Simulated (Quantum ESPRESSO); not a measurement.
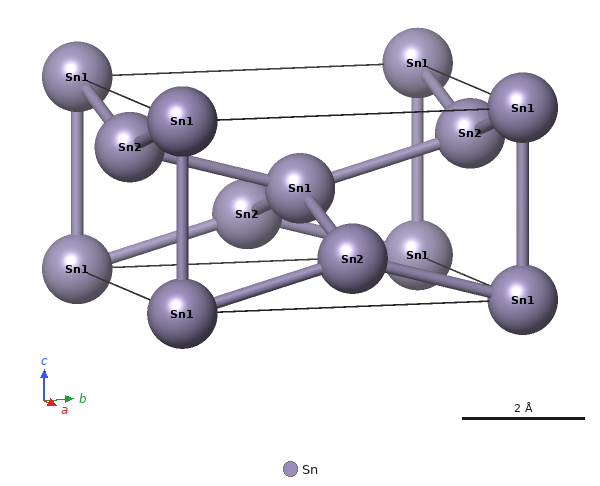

Figure 1. The structure as given in the input (ball-and-stick view of the cell 2 times as large as that of the calculation, set on its symmetry axes, seen slightly off an axis; atoms are numbered from 1 in the order of the input). An atom can appear more than once, as a periodic image. Near neighbours in the periodic cell (some may lie outside the picture): Sn has 6 Sn at 3.05 to 3.20 Å.

Electronic-structure run of Sn (part 1 of 3)

- system: Sn (I4₁/amd, 2 atoms in the cell)
- method: Kohn-Sham DFT of a periodic cell, PBEsol, PseudoDojo 0.4.1 SR PBEsol standard, no spin polarisation (Quantum ESPRESSO 7.5)

The structure derives from a Materials Project entry.

**Input**
```
&CONTROL
  calculation = 'scf'
  prefix = 'pwscf'
  outdir = './tmp'
  pseudo_dir = './pseudo'
  tprnfor = .true.
  tstress = .true.
  disk_io = 'low'
/
&SYSTEM
  ibrav = 0
  celldm(1) = 8
  nat = 2
  ntyp = 1
  ecutwfc = 72
  nbnd = 21
  occupations = 'smearing'
  smearing = 'fd'
  degauss = 0.00367493
/
&ELECTRONS
  conv_thr = 4d-10
  electron_maxstep = 120
  mixing_beta = 0.5
/
ATOMIC_SPECIES
Sn   118.7100 Sn.upf
CELL_PARAMETERS alat
 -0.6945075285562   0.6945075285562   0.3777803436988
  0.6945075285562  -0.6945075285562   0.3777803436988
  0.6945075285562   0.6945075285562  -0.3777803436988
ATOMIC_POSITIONS crystal
Sn     0.0000000000    0.0000000000    0.0000000000
Sn     0.7500000000    0.2500000000    0.5000000000
K_POINTS automatic
9 9 9 0 0 0
```

**File pp_density.in**
```
&INPUTPP
  prefix = 'pwscf'
  outdir = './tmp'
  filplot = 'density.dat'
  plot_num = 0
/
&PLOT
  nfile = 1
  filepp(1) = 'density.dat'
  iflag = 3
  output_format = 6
  fileout = 'density.cube'
/
```

**File pp_potential.in**
```
&INPUTPP
  prefix = 'pwscf'
  outdir = './tmp'
  filplot = 'potential.dat'
  plot_num = 11
/
&PLOT
  nfile = 1
  filepp(1) = 'potential.dat'
  iflag = 3
  output_format = 6
  fileout = 'potential.cube'
/
```

**File pp_elf.in**
```
&INPUTPP
  prefix = 'pwscf'
  outdir = './tmp'
  filplot = 'elf.dat'
  plot_num = 8
/
&PLOT
  nfile = 1
  filepp(1) = 'elf.dat'
  iflag = 3
  output_format = 6
  fileout = 'elf.cube'
/
```

**File bands.in**
```
&CONTROL
  calculation = 'bands'
  prefix = 'pwscf'
  outdir = './tmp'
  pseudo_dir = './pseudo'
  disk_io = 'low'
  verbosity = 'high'
/
&SYSTEM
  ibrav = 0
  celldm(1) = 8
  nat = 2
  ntyp = 1
  ecutwfc = 72
  nbnd = 21
  occupations = 'smearing'
  smearing = 'fd'
  degauss = 0.00367493
/
&ELECTRONS
  conv_thr = 1d-08
  electron_maxstep = 120
  mixing_beta = 0.5
  diago_full_acc = .true.
  startingwfc = 'random'
/
ATOMIC_SPECIES
Sn   118.7100 Sn.upf
CELL_PARAMETERS alat
 -0.6945075285562   0.6945075285562   0.3777803436988
  0.6945075285562  -0.6945075285562   0.3777803436988
  0.6945075285562   0.6945075285562  -0.3777803436988
ATOMIC_POSITIONS crystal
Sn     0.0000000000    0.0000000000    0.0000000000
Sn     0.7500000000    0.2500000000    0.5000000000
K_POINTS crystal
60
 0.0000000000  0.0000000000  0.0000000000 1
 0.0000000000  0.0000000000  0.1000000000 1
 0.0000000000  0.0000000000  0.2000000000 1
 0.0000000000  0.0000000000  0.3000000000 1
 0.0000000000  0.0000000000  0.4000000000 1
 0.0000000000  0.0000000000  0.5000000000 1
-0.1000000000  0.1000000000  0.5000000000 1
-0.2000000000  0.2000000000  0.5000000000 1
-0.3000000000  0.3000000000  0.5000000000 1
-0.4000000000  0.4000000000  0.5000000000 1
-0.5000000000  0.5000000000  0.5000000000 1
-0.4375000000  0.4375000000  0.4375000000 1
-0.3750000000  0.3750000000  0.3750000000 1
-0.3125000000  0.3125000000  0.3125000000 1
-0.2500000000  0.2500000000  0.2500000000 1
-0.1875000000  0.1875000000  0.1875000000 1
-0.1250000000  0.1250000000  0.1250000000 1
-0.0625000000  0.0625000000  0.0625000000 1
 0.0000000000  0.0000000000  0.0000000000 1
 0.0323971565  0.0323971565 -0.0323971565 1
 0.0647943130  0.0647943130 -0.0647943130 1
 0.0971914695  0.0971914695 -0.0971914695 1
 0.1295886260  0.1295886260 -0.1295886260 1
 0.1619857825  0.1619857825 -0.1619857825 1
 0.1943829391  0.1943829391 -0.1943829391 1
 0.2267800956  0.2267800956 -0.2267800956 1
 0.2591772521  0.2591772521 -0.2591772521 1
 0.2915744086  0.2915744086 -0.2915744086 1
 0.3239715651  0.3239715651 -0.3239715651 1
 0.3116429709  0.3116429709 -0.2283096376 1
 0.2993143767  0.2993143767 -0.1326477101 1
 0.2869857825  0.2869857825 -0.0369857825 1
 0.2746571884  0.2746571884  0.0586761450 1
 0.2623285942  0.2623285942  0.1543380725 1
 0.2500000000  0.2500000000  0.2500000000 1
 0.1875000000  0.3125000000  0.1875000000 1
 0.1250000000  0.3750000000  0.1250000000 1
 0.0625000000  0.4375000000  0.0625000000 1
 0.0000000000  0.5000000000  0.0000000000 1
-0.0647943130  0.5352056870  0.0647943130 1
-0.1295886260  0.5704113740  0.1295886260 1
-0.1943829391  0.6056170609  0.1943829391 1
-0.2591772521  0.6408227479  0.2591772521 1
-0.3239715651  0.6760284349  0.3239715651 1
-0.3533096376  0.6466903624  0.3533096376 1
-0.3826477101  0.6173522899  0.3826477101 1
-0.4119857825  0.5880142175  0.4119857825 1
-0.4413238550  0.5586761450  0.4413238550 1
-0.4706619275  0.5293380725  0.4706619275 1
-0.5000000000  0.5000000000  0.5000000000 1
 0.0000000000  0.0000000000  0.5000000000 1
 0.0277777778  0.0277777778  0.4722222222 1
 0.0555555556  0.0555555556  0.4444444444 1
 0.0833333333  0.0833333333  0.4166666667 1
 0.1111111111  0.1111111111  0.3888888889 1
 0.1388888889  0.1388888889  0.3611111111 1
 0.1666666667  0.1666666667  0.3333333333 1
 0.1944444444  0.1944444444  0.3055555556 1
 0.2222222222  0.2222222222  0.2777777778 1
 0.2500000000  0.2500000000  0.2500000000 1
```

Launched with:
```bash
OMP_NUM_THREADS=1 mpirun -n 2 pw.x -nk 2 -in pw.in > pw.out
OMP_NUM_THREADS=1 mpirun -n 1 pp.x -in pp_density.in > pp_density.out
OMP_NUM_THREADS=1 mpirun -n 1 pp.x -in pp_potential.in > pp_potential.out
OMP_NUM_THREADS=1 mpirun -n 1 pp.x -in pp_elf.in > pp_elf.out
OMP_NUM_THREADS=1 mpirun -n 2 pw.x -nk 2 -in bands.in > bands.out
```

**Output**
```
This program is part of the open-source Quantum ESPRESSO suite
     for quantum simulation of materials; please cite
         "P. Giannozzi et al., J. Phys.:Condens. Matter 21 395502 (2009);
         "P. Giannozzi et al., J. Phys.:Condens. Matter 29 465901 (2017);
         "P. Giannozzi et al., J. Chem. Phys. 152 154105 (2020);
          URL
     in publications or presentations arising from this work. More details at

     Message from routine setup:
     using ibrav=0 with symmetry is DISCOURAGED, use correct ibrav instead

     K-points division:     npool     =       2
     Subspace diagonalization in iterative solution of the eigenvalue problem:
     a serial algorithm will be used

     G-vector sticks info
     --------------------
     sticks:   dense  smooth     PW     G-vecs:    dense   smooth      PW
     Sum        1091    1091    331                30825    30825    5253

     Using Slab Decomposition

     bravais-lattice index     =            0
     lattice parameter (alat)  =       8.0000  a.u.
     unit-cell volume          =     373.1842 (a.u.)^3
     number of atoms/cell      =            2
     number of atomic types    =            1
     number of electrons       =        28.00
     number of Kohn-Sham states=           21
     kinetic-energy cutoff     =      72.0000  Ry
     charge density cutoff     =     288.0000  Ry
     scf convergence threshold =      4.0E-10
     mixing beta               =       0.5000
     number of iterations used =            8  plain     mixing
     Exchange-correlation= PBESOL
                           (   1   4  10   8   0   0   0)

     celldm(1)=   8.000000  celldm(2)=   0.000000  celldm(3)=   0.000000
     celldm(4)=   0.000000  celldm(5)=   0.000000  celldm(6)=   0.000000

     crystal axes: (cart. coord. in units of alat)
               a(1) = (  -0.694508   0.694508   0.377780 )
               a(2) = (   0.694508  -0.694508   0.377780 )
               a(3) = (   0.694508   0.694508  -0.377780 )

     reciprocal axes: (cart. coord. in units 2 pi/alat)
               b(1) = ( -0.000000  0.719935  1.323520 )
               b(2) = (  0.719935 -0.000000  1.323520 )
               b(3) = (  0.719935  0.719935  0.000000 )

     PseudoPot. # 1 for Sn read from file:
     Sn.upf
     Pseudo is Norm-conserving + core correction, Zval = 14.0
     Generated using ONCVPSP code by D. R. Hamann
     Using radial grid of 1628 points,  6 beta functions with:
                l(1) =   0
                l(2) =   0
                l(3) =   1
                l(4) =   1
                l(5) =   2
                l(6) =   2

     atomic species   valence    mass     pseudopotential
     Sn               14.00   118.71000     Sn( 1.00)

     16 Sym. Ops., with inversion, found ( 8 have fractional translation)

   Cartesian axes

     site n.     atom                  positions (alat units)
         1        Sn     tau(   1) = (   0.0000000   0.0000000   0.0000000  )
         2        Sn     tau(   2) = (   0.0000000   0.6945075   0.1888902  )

     number of k points=    75  Fermi-Dirac smearing, width (Ry)=  0.0037
                       cart. coord. in units 2pi/alat
        k(    1) = (   0.0000000   0.0000000   0.0000000), wk =   0.0027435
        k(    2) = (   0.0799927   0.0799927   0.0000000), wk =   0.0109739
        k(    3) = (   0.1599855   0.1599855   0.0000000), wk =   0.0109739
        k(    4) = (   0.2399782   0.2399782   0.0000000), wk =   0.0109739
        k(    5) = (   0.3199709   0.3199709   0.0000000), wk =   0.0109739
        k(    6) = (   0.0799927  -0.0000000   0.1470578), wk =   0.0219479
        k(    7) = (   0.1599855   0.0799927   0.1470578), wk =   0.0438957
        k(    8) = (   0.2399782   0.1599855   0.1470578), wk =   0.0438957
        k(    9) = (   0.3199709   0.2399782   0.1470578), wk =   0.0438957
        k(   10) = (   0.3999637   0.3199709   0.1470578), wk =   0.0219479
        k(   11) = (   0.1599855  -0.0000000   0.2941156), wk =   0.0219479
        k(   12) = (   0.2399782   0.0799927   0.2941156), wk =   0.0438957
        k(   13) = (   0.3199709   0.1599855   0.2941156), wk =   0.0438957
        k(   14) = (   0.3999637   0.2399782   0.2941156), wk =   0.0438957
        k(   15) = (   0.0799927  -0.0799927   0.2941156), wk =   0.0219479
        k(   16) = (   0.2399782  -0.0000000   0.4411735), wk =   0.0219479
        k(   17) = (   0.3199709   0.0799927   0.4411735), wk =   0.0438957
        k(   18) = (   0.3999637   0.1599855   0.4411735), wk =   0.0438957
        k(   19) = (   0.4799564   0.2399782   0.4411735), wk =   0.0219479
        k(   20) = (   0.0799927  -0.1599855   0.4411735), wk =   0.0438957
        k(   21) = (   0.3199709  -0.0000000   0.5882313), wk =   0.0219479
        k(   22) = (   0.3999637   0.0799927   0.5882313), wk =   0.0438957
        k(   23) = (   0.4799564   0.1599855   0.5882313), wk =   0.0438957
        k(   24) = (   0.0799927  -0.2399782   0.5882313), wk =   0.0438957
        k(   25) = (   0.1599855  -0.1599855   0.5882313), wk =   0.0219479
        k(   26) = (   0.1599855   0.1599855   0.2941156), wk =   0.0219479
        k(   27) = (   0.2399782   0.2399782   0.2941156), wk =   0.0219479
        k(   28) = (   0.3199709   0.3199709   0.2941156), wk =   0.0219479
        k(   29) = (  -0.0000000  -0.0000000   0.2941156), wk =   0.0054870
        k(   30) = (   0.2399782   0.1599855   0.4411735), wk =   0.0438957
        k(   31) = (   0.3199709   0.2399782   0.4411735), wk =   0.0438957
        k(   32) = (   0.3999637   0.3199709   0.4411735), wk =   0.0219479
        k(   33) = (   0.0000000  -0.0799927   0.4411735), wk =   0.0219479
        k(   34) = (   0.3199709   0.1599855   0.5882313), wk =   0.0438957
        k(   35) = (   0.3999637   0.2399782   0.5882313), wk =   0.0438957
        k(   36) = (  -0.0000000  -0.1599855   0.5882313), wk =   0.0219479
        k(   37) = (   0.0799927  -0.0799927   0.5882313), wk =   0.0219479
        k(   38) = (   0.4799564   0.2399782   0.7352891), wk =   0.0219479
        k(   39) = (   0.0000000  -0.2399782   0.7352891), wk =   0.0219479
        k(   40) = (   0.0799927  -0.1599855   0.7352891), wk =   0.0438957
        k(   41) = (  -0.0000000   0.3999637  -0.4411735), wk =   0.0219479
        k(   42) = (  -0.6399419  -0.2399782  -0.4411735), wk =   0.0438957
        k(   43) = (  -0.5599491  -0.1599855  -0.4411735), wk =   0.0219479
        k(   44) = (  -0.0000000   0.3199709  -0.2941156), wk =   0.0219479
        k(   45) = (   0.0799927   0.3999637  -0.2941156), wk =   0.0438957
        k(   46) = (  -0.5599491  -0.2399782  -0.2941156), wk =   0.0438957
        k(   47) = (  -0.0000000   0.2399782  -0.1470578), wk =   0.0219479
        k(   48) = (   0.0799927   0.3199709  -0.1470578), wk =   0.0438957
        k(   49) = (   0.1599855   0.3999637  -0.1470578), wk =   0.0438957
        k(   50) = (  -0.4799564  -0.2399782  -0.1470578), wk =   0.0219479
        k(   51) = (  -0.0000000   0.1599855  -0.0000000), wk =   0.0109739
        k(   52) = (   0.0799927   0.2399782  -0.0000000), wk =   0.0219479
        k(   53) = (   0.1599855   0.3199709  -0.0000000), wk =   0.0219479
        k(   54) = (   0.2399782   0.3999637  -0.0000000), wk =   0.0219479
        k(   55) = (   0.3199709   0.3199709   0.5882313), wk =   0.0219479
        k(   56) = (   0.0000000   0.0000000   0.5882313), wk =   0.0054870
        k(   57) = (  -0.0000000  -0.0799927   0.7352891), wk =   0.0219479
        k(   58) = (   0.0000000  -0.1599855   0.8823469), wk =   0.0219479
        k(   59) = (   0.0799927  -0.0799927   0.8823469), wk =   0.0219479
        k(   60) = (  -0.0000000   0.4799564  -0.2941156), wk =   0.0219479
        k(   61) = (  -0.6399419  -0.1599855  -0.2941156), wk =   0.0438957
        k(   62) = (  -0.0000000   0.3999637  -0.1470578), wk =   0.0219479
        k(   63) = (   0.0799927   0.4799564  -0.1470578), wk =   0.0438957
        k(   64) = (  -0.5599491  -0.1599855  -0.1470578), wk =   0.0219479
        k(   65) = (  -0.0000000   0.3199709   0.0000000), wk =   0.0109739
        k(   66) = (   0.0799927   0.3999637   0.0000000), wk =   0.0219479
        k(   67) = (   0.1599855   0.4799564   0.0000000), wk =   0.0219479
        k(   68) = (  -0.0000000  -0.0000000   0.8823469), wk =   0.0054870
        k(   69) = (   0.0000000  -0.0799927   1.0294048), wk =   0.0219479
        k(   70) = (  -0.0000000   0.5599491  -0.1470578), wk =   0.0219479
        k(   71) = (  -0.6399419  -0.0799927  -0.1470578), wk =   0.0219479
        k(   72) = (  -0.0000000   0.4799564  -0.0000000), wk =   0.0109739
        k(   73) = (   0.0799927   0.5599491  -0.0000000), wk =   0.0219479
        k(   74) = (   0.0000000   0.0000000   1.1764626), wk =   0.0054870
        k(   75) = (  -0.0000000   0.6399419   0.0000000), wk =   0.0109739

     Dense  grid:    30825 G-vectors     FFT dimensions: (  48,  48,  48)

     Initial potential from superposition of free atoms

     starting charge      27.9972, renormalised to      28.0000
     Starting wfcs are   18 randomized atomic wfcs +    3 random wfcs

     Self-consistent Calculation

     iteration #  1     ecut=    72.00 Ry     beta= 0.50
     Davidson diagonalization with overlap
     ethr =  1.00E-02,  avg # of iterations =  3.9

     Threshold (ethr) on eigenvalues was too large:
     Diagonalizing with lowered threshold

     Davidson diagonalization with overlap
     ethr =  2.90E-05,  avg # of iterations =  5.5

     total energy              =    -314.52136846 Ry
     estimated scf accuracy    <       0.00838407 Ry

     iteration #  2     ecut=    72.00 Ry     beta= 0.50
     Davidson diagonalization with overlap
     ethr =  2.99E-05,  avg # of iterations =  1.0
```

The PBEsol band structure behind this (2 atoms in its input) took 1.9 min (wall time) on 2 MPI ranks of Arm Neoverse V1. The host was shared with other jobs, which can slow a run.
